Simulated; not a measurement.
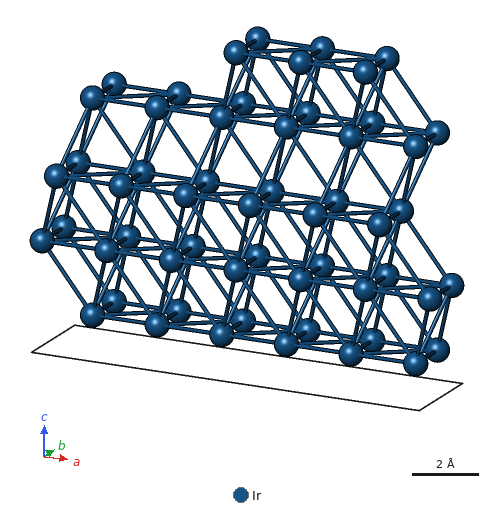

This is the input geometry for a constrained relaxation of a slab of composition Ir (cut from the Fm-3m phase). The picture is a ball-and-stick view of the 1 × 2 repeat of the cell, outlined in the plane, without the vacuum (origin shifted), seen slightly off an axis.

Case: stripe over 3 of 6 cells, two steps. 12 atoms are held fixed.

Level of theory: DFT PBE, scalar-relativistic, plane waves, PAW.

The input:
```yaml
crystal:
  lattice:
    - [16.4218237492, 0.0, 0.0]
    - [-1.3684853124, 2.3702860905, 0.0]
    - [0.0, 0.0, 20.9389086292]
  atoms:
    - { symbol: Ir, position: [0.0, 0.0, 0.0716369715] }
    - { symbol: Ir, position: [0.0555555556, 0.6666666667, 0.1783630285] }
    - { symbol: Ir, position: [0.1111111111, 0.3333333333, 0.2850890856] }
    - { symbol: Ir, position: [0.1666666667, 0.0, 0.0716369715] }
    - { symbol: Ir, position: [0.2222222222, 0.6666666667, 0.1783630285] }
    - { symbol: Ir, position: [0.2777777778, 0.3333333333, 0.2850890856] }
    - { symbol: Ir, position: [0.3333333333, 0.0, 0.0716369715] }
    - { symbol: Ir, position: [0.3888888889, 0.6666666667, 0.1783630285] }
    - { symbol: Ir, position: [0.4444444444, 0.3333333333, 0.2850890856] }
    - { symbol: Ir, position: [0.5, 0.0, 0.0716369715] }
    - { symbol: Ir, position: [0.5555555556, 0.6666666667, 0.1783630285] }
    - { symbol: Ir, position: [0.6111111111, 0.3333333333, 0.2850890856] }
    - { symbol: Ir, position: [0.6666666667, 0.0, 0.0716369715] }
    - { symbol: Ir, position: [0.7222222222, 0.6666666667, 0.1783630285] }
    - { symbol: Ir, position: [0.7777777778, 0.3333333333, 0.2850890856] }
    - { symbol: Ir, position: [0.8333333333, 1.0, 0.0716369715] }
    - { symbol: Ir, position: [0.8888888889, 0.6666666667, 0.1783630285] }
    - { symbol: Ir, position: [0.9444444444, 0.3333333333, 0.2850890856] }
    - { symbol: Ir, position: [0.0, 0.0, 0.3918151427] }
    - { symbol: Ir, position: [0.1666666667, 0.0, 0.3918151427] }
    - { symbol: Ir, position: [0.3333333333, 0.0, 0.3918151427] }
    - { symbol: Ir, position: [0.5, 0.0, 0.3918151427] }
    - { symbol: Ir, position: [0.6666666667, 0.0, 0.3918151427] }
    - { symbol: Ir, position: [0.8333333333, 0.0, 0.3918151427] }
    - { symbol: Ir, position: [0.0555555556, 0.6666666667, 0.4985411997] }
    - { symbol: Ir, position: [0.2222222222, 0.6666666667, 0.4985411997] }
    - { symbol: Ir, position: [0.3888888889, 0.6666666667, 0.4985411997] }
basis:
  ecutwfc: 420
kpoints:
  mp_grid: { grid: [2, 12, 1] }
hamiltonian:
  xc: pbe
scf:
  occupations: { method: gaussian, width: 0.1 }
output:
  forces: true
  eigenvalues: true
  populations: true
  write_density: true
  write_potential: true
  elf: true
  volumetric_format: npy
relax:
  adjacent_minimum: "off"
  f_tol: 0.02
  max_steps: 45
  constraints: [{ sites: [0, 1, 3, 4, 6, 7, 9, 10, 12, 13, 15, 16] }]
efield:
  axis: 3
  dipole_correction: true
  ramp_width: 0.04
```

Run as
```bash
dft run input.yaml --threads 4 --pin off --max-ram 9216MiB --backend cpu --events-out ev --progress --plain --runs-dir out
```

**What does the optimiser find from here?**

The largest move is that of Ir25, 0.18 Å at 48° to the normal (−c side). The lattice vectors keep their values. Among the contacts that change: Ir20–Ir25 2.737 → 2.604 Å, Ir26–Ir27 2.737 → 2.622 Å, Ir3–Ir19 2.737 → 2.845 Å, Ir21–Ir27 2.737 → 2.638 Å. The energy falls by 0.432 eV per cell of the calculation in 4 accepted moves (5 points after the start). Largest force component left free by the constraints: 1.3 eV/Å at the start, 0.0083 eV/Å at the end. The line search rejected the trial step at point 4 of the run, counted from 0. Cost: 4.8 min on 4 threads of Intel(R) Xeon(R) 6975P-C (Granite Rapids), with other jobs on the host, peak memory 4.8 GiB.

Step by step:

```tsv
step	E − E(0), meV/atom	largest force component, eV/Å	note
0	0.00	1.2775	
1	-13.31	0.7310	
2	-15.81	0.1183	
3	-15.99	0.0450	
4	-15.98	0.1050	rejected
5	-16.01	0.0083
```

The end point in the same view:

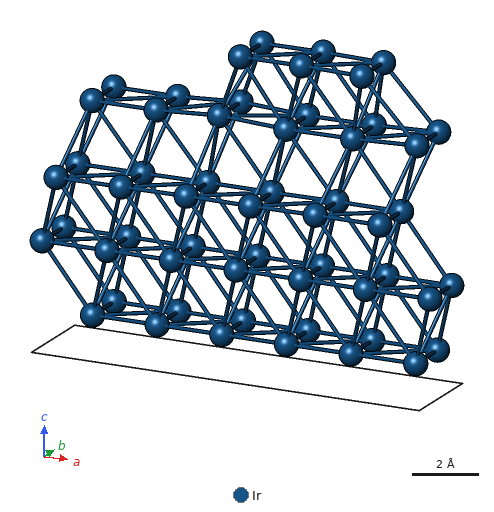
